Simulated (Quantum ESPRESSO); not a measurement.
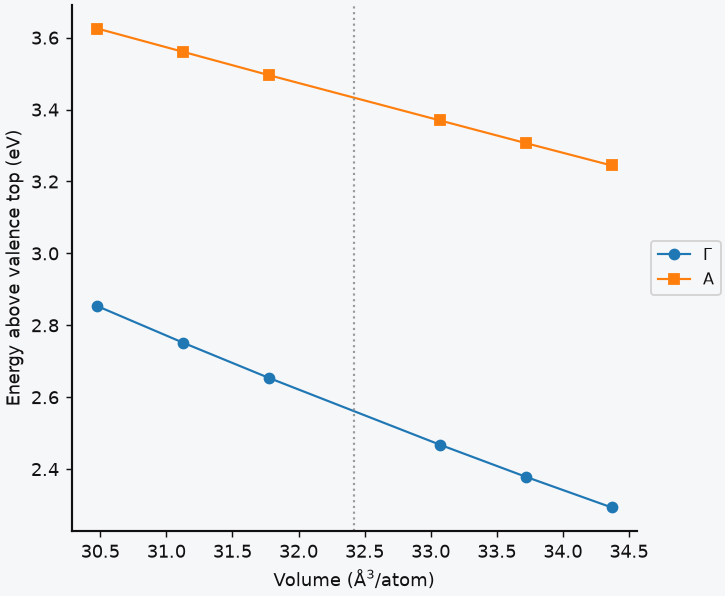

Lowest conduction level at each named k point, counted from the valence-band top at Γ. One run is left out (dotted line).

System: wurtzite MgTe, space group P6_3mc, 4 atoms in the cell. The cell is scaled at fixed shape and fractional positions. At 32.42 Å³/atom, a = 4.520 Å, c = 7.330 Å (hexagonal axes). Computed with Quantum ESPRESSO 7.5: PBE, SSSP 1.3 efficiency PBE, no spin polarisation, no spin-orbit coupling, 7×7×4 k mesh, 748 eV cutoff.

```csv
volume,Γ (eV),A (eV),pressure (GPa)
30.48 Å³/atom,2.85,3.63,5.4
31.13 Å³/atom,2.75,3.56,4.3
31.77 Å³/atom,2.65,3.50,3.3
33.07 Å³/atom,2.47,3.37,1.5
33.72 Å³/atom,2.38,3.31,0.8
34.37 Å³/atom,2.29,3.24,0.1
```

### Estimate the values at 32.42 Å³/atom.

Fits through the other points against the logarithm of the volume give 2.56 eV at Γ and 3.43 eV at A (straight lines). The run itself gives 2.56 and 3.43 eV, within 0.01 eV of the estimates.

Spin-orbit coupling is left out, which matters for Te. LDA, GGA and most meta-GGA functionals understate gaps.

Cost: 7 timed runs behind this (PBE single point; inputs of 4 atoms) took 53 to 68 s of wall time each (median 63 s), on one thread of Arm Neoverse V1. Launch command: `OMP_NUM_THREADS=1 pw.x -in pw.in > pw.out`. The hosts were shared with other jobs, which can slow a run.
